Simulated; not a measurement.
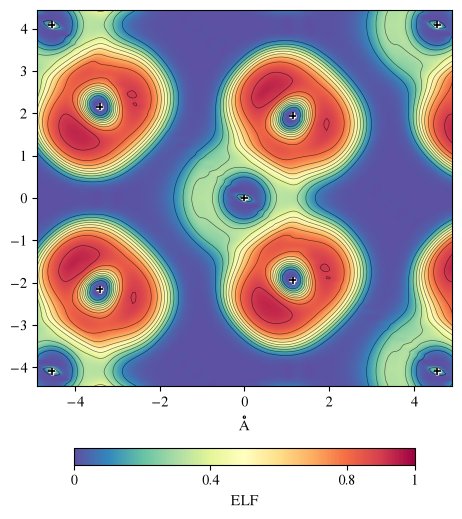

The ELF on a plane through atoms (crosses mark nuclei in the plane).

These are results of an electronic-structure code, DFT PBE, scalar-relativistic, plane waves, PAW, not measurements.

Candidates:
A. GeS2, a = 5.79 Å, b = 5.79 Å, c = 9.11 Å, α = 90.00°, β = 90.00°, γ = 90.00°. Space group I-42d.
B. Cs2TaCl6, a = 10.74 Å, b = 10.74 Å, c = 10.74 Å, α = 90.00°, β = 90.00°, γ = 90.00°. Space group Fm-3m; changed on purpose from its base cell (volume × 1.03, shape and atoms relaxed); computed without spin polarisation.
C. ZrGeSe, a = 3.62 Å, b = 3.62 Å, c = 8.10 Å, α = 90.00°, β = 90.00°, γ = 90.00°. Space group P4/nmm; changed on purpose from its base cell (volume × 0.91, shape and atoms relaxed); computed pressure about 12 GPa in this cell.

**Which candidate gave the map?**

Candidate A: GeS2 on the (11̄0) plane of the conventional cell, which holds Ge and S. Ge–S (2.25 Å): the ELF peaks at about 0.85 in the valence shell of S, 0.8 Å from its nucleus, and is about 0.75 at the midpoint.

Wall time of the runs: PBE relaxation (9 atoms), 39 s on 2 threads; PBE fixed-volume relaxation (6 atoms), 2.3 min on one thread; PBE single point (6 atoms), 2.8 min on one thread. They ran on Arm Neoverse V1. This isn't a like-for-like benchmark. The hosts were shared with other jobs. The program was a development build.
